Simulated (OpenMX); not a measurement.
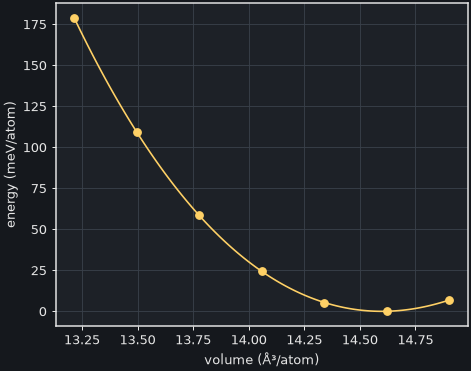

The plot gives the computed energy against volume for Ir, space group Fm-3m (No. 225).

Cell as given: a = 2.709 Å, b = 2.709 Å, c = 2.709 Å, α = 60.00°, β = 60.00°, γ = 60.00°; 1 atom.

How it was computed, with OpenMX 3.8.5: DFT in numerical atomic orbitals with pseudopotentials, no spin polarisation; energies at scaled volumes of the given cell, shape and fractions fixed, counted from the fit's minimum, third-order Birch-Murnaghan fit. Level: PBE.

- k mesh: 13×13×13
- occupations: Fermi–Dirac
- smearing width: 0.05 eV
- potentials: OpenMX 2013 PBE set
- program settings: basis standard, basis files Ir Ir7.0-s3p2d2f1, grid cutoff 5442.28 eV, grid points 27-27-27

Tabulate the plotted points.

| volume (Å³/atom) | energy (meV/atom) |
| --- | --- |
| 13.22 | 179 |
| 13.50 | 109 |
| 13.78 | 59 |
| 14.06 | 24 |
| 14.34 | 5 |
| 14.62 | 0 |
| 14.90 | 7 |

Time and hardware: 7 of the runs behind this (PBE single point) took 3.6 to 4.8 min of wall time each (median 3.9 min), on one thread of Intel Xeon Platinum 8488C (Sapphire Rapids). Launch command: `openmx Ir.dat -nt 1 > Ir.std`. The hosts were shared with other jobs.
